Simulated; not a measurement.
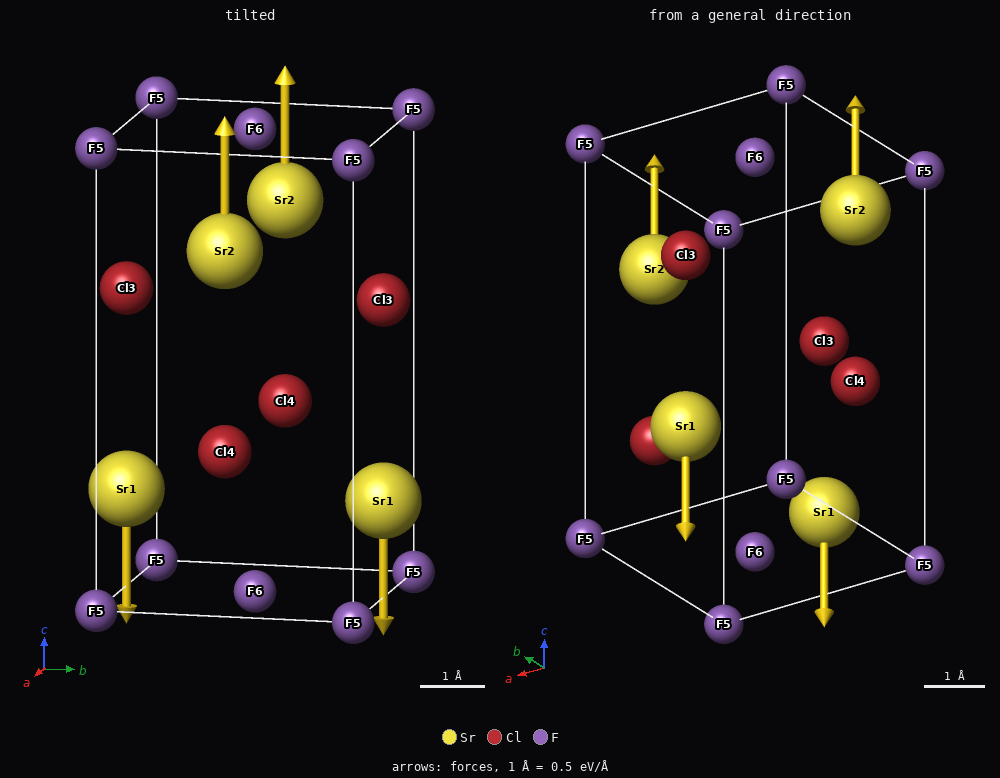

Spheres-only drawing of the structure, looking slightly off an axis and from a general direction. The edges of the simulation cell are marked. The arrows are the computed forces on the atoms.

System: SrClF. All computed values are from DFT PBEsol, scalar-relativistic, plane waves, PAW. Settings: a cutoff energy of 420 eV, Brillouin-zone sampling on a 6×6×4 mesh, Gaussian smearing of 0.02 eV, no spin polarisation.

### Judging by the arrows, is the geometry relaxed?

No. The atoms still feel forces of up to about 0.8 eV/Å, far above a usual threshold of 0.01 to 0.03 eV/Å.

### Which atom carries the strongest force?

Sr1 and Sr2, about 0.8 eV/Å.

The cell started as a structure as deposited in the Crystallography Open Database. The cell was then strained or its atoms displaced on purpose. The program was used for an electronic-structure calculation on it.

Timing: the PBEsol single point behind this (6 atoms in its input) took 5.6 s on one thread (processor not recorded). The program was a development build.
